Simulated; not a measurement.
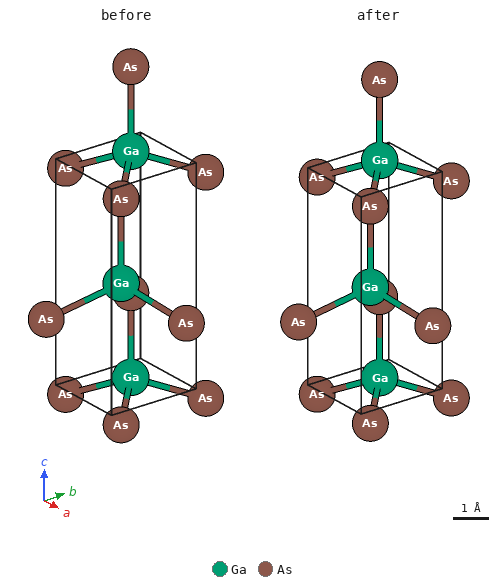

Left: crystalline GaAs (set up in P6_3mc). Right: the same structure after one change, at the same scale. Style: ball-and-stick. Shown: the cell of the calculation, slightly off an axis.

Method: DFT PBE, scalar-relativistic, plane waves, PAW. Settings: plane-wave cutoff 420 eV; k-point mesh 12 × 12 × 6; occupations gaussian; smearing width 0.02 eV; no spin polarisation.

What distinguishes the right structure from the left one?

The volume is changed by −12.0 %. The cell's shape and the atoms are relaxed at that volume.

What does the change do?

Cell: a = b 4.049 → 3.876 Å (−4.3 %), c 6.673 → 6.407 Å (−4.0 %). Volume −12.0 %. No atom moves by more than 0.005 Å relative to the cell. Among the bonded contacts that change: As–Ga 2.497 → 2.390 Å, As–Ga 2.484 → 2.381 Å. The space group stays P6_3mc (No. 186). The energy rises by 82.9 meV per atom. The pressure goes from 0.0 to 10.5 GPa.

Wall time of the runs with 4 atoms in the input: PBE fixed-volume relaxation, 61 s; PBE single point, 2.3 min. They ran on one thread of Arm Neoverse V1. The times give a sense of scale, and aren't a controlled comparison. The hosts were shared, and the program was a development build.
